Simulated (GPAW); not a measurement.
## Electronic structure of AlAs in real space

Input file:

```
from ase.dft.bandgap import bandgap
from ase.io import read, write
from ase.units import Bohr, GPa
from gpaw import GPAW, PW
from gpaw.elf import elf_from_dft_calculation

atoms = read('POSCAR')

calc = GPAW(mode=PW(600),
            xc='PBE',
            kpts={'size': (8, 8, 8), 'gamma': True},
            occupations={'name': 'methfessel-paxton', 'order': 0, 'width': 0.027000000000000003},
            nbands=11,
            convergence={'density': 1e-05, 'energy': 1e-05},
            maxiter=150,
            txt='gpaw.txt')
atoms.calc = calc
energy = atoms.get_potential_energy()
forces = atoms.get_forces()
stress = atoms.get_stress()
calc.write('gs.gpw')
write('result.traj', atoms)
print(f'Energy: {energy:.6f} eV')
print('Forces (eV/A):')
print(forces.round(4))
print('Stress (GPa):', (stress / GPa).round(3))
print('Fermi level:', round(calc.get_fermi_level(), 4), 'eV')
print(f'Gap: {bandgap(calc)[0]:.4f} eV, direct: {bandgap(calc, direct=True)[0]:.4f} eV')

# fields on the real-space grid
write('density.cube', atoms, data=calc.get_pseudo_density() * Bohr**3)
write('potential.cube', atoms, data=calc.get_electrostatic_potential())
write('elf.cube', atoms, data=elf_from_dft_calculation(calc).data)
```

Launched as:

```sh
OMP_NUM_THREADS=1 python run.py
```

Below, planes, directions and counts refer to the conventional cell (a = 5.66 Å, b = 5.66 Å, c = 5.66 Å, α = 90.00°, β = 90.00°, γ = 90.00°).

Space group F-43m; computed pressure about 3 GPa in this cell.

The calculation used Kohn-Sham DFT of a periodic cell, PBE, GPAW PAW data sets (gpaw-data 1.2.1) (GPAW 26.7.0).

Core electrons are frozen (PAW), and the valence fields are smoothed inside the atomic spheres.

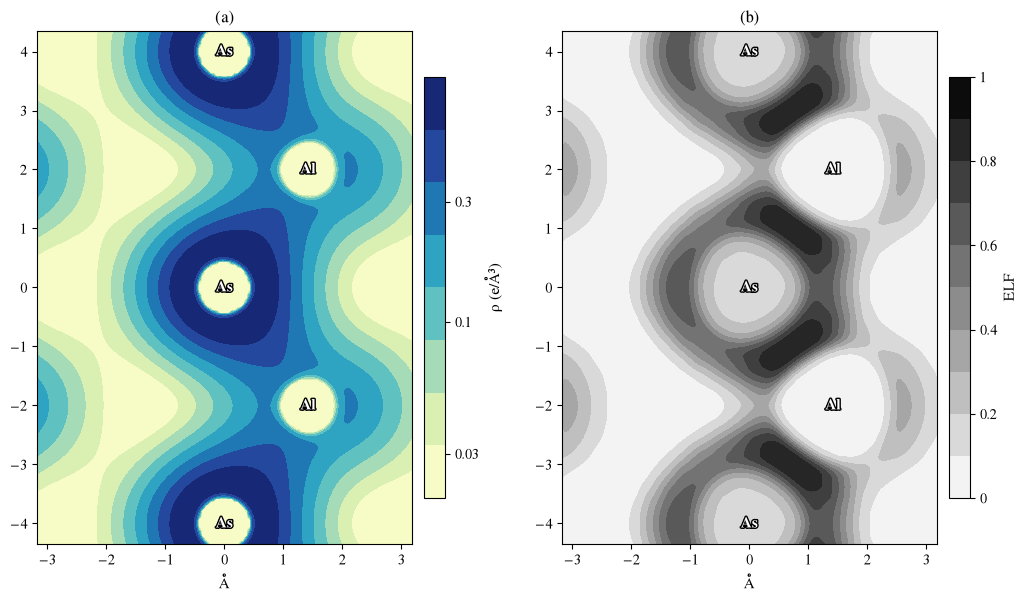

Figure 1. (a) valence electron density; (b) ELF on the (011) plane of the conventional cell.

What does the map show?

Answer.
- Atoms in the plane: As and Al.
- Al–As (2.45 Å): ρ is about 0.48 e/Å³ halfway; the ELF peaks at about 0.90 between the atoms, as expected for a shared electron pair.
- Between the atoms the lowest density in this plane is 0.02 e/Å³.

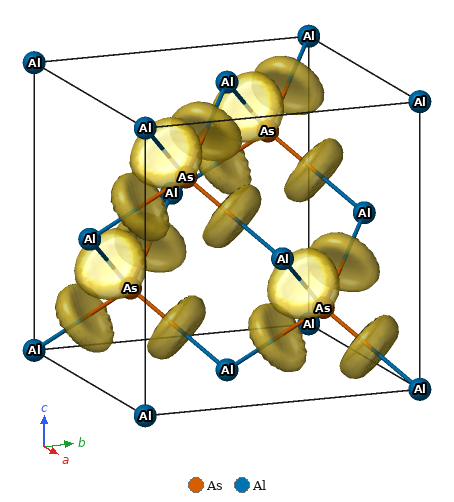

Figure 2. Isosurface of the ELF at 0.75 (yellow), seen slightly off an axis. Core shells and regions of very low density are left out. Sticks mark near contacts.

Identify the bonds, lone pairs and shells in this picture.

Answer. The ELF exceeds this value in 16 regions between bonded Al–As atoms (shared pairs), counted in one cell of 8 atoms. Any copies at cell faces, edges or corners count once.

Does the calculation give a band gap?

Answer. It is gapped, with a Kohn–Sham gap of 1.4 eV on the k-point mesh, an upper bound to the gap of this method.

The PBE single point behind this (2 atoms in its input) needed 10 s (wall time) on one thread of Arm Neoverse V1. The host was shared, so the time is rough.
